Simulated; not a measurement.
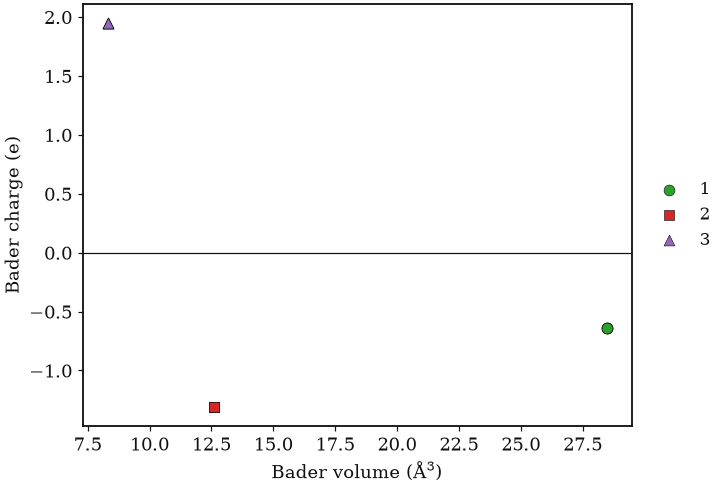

Bader charges of the atoms (positive: electrons lost), against the volumes of their basins.

System: TiClO, space group Pmmn, 12 atoms in the cell.

Level of theory: DFT with r2SCAN, PAW plane waves, spin-polarised, 3×6×3 k mesh, 500 eV cutoff.

Which number is which element?

Answer. 1 is Cl; 2 is O; 3 is Ti. The Bader charges are Ti +1.95 e, Cl −0.64 e and O −1.31 e.

The atoms aren't at rest in this cell (largest force 1.6 eV/Å), so the relaxed material can differ. The cell is at 8 GPa in this functional.

Cost: the run behind this (12 atoms in its input) took 77 s on 2 threads (processor not recorded). The program was a development build.
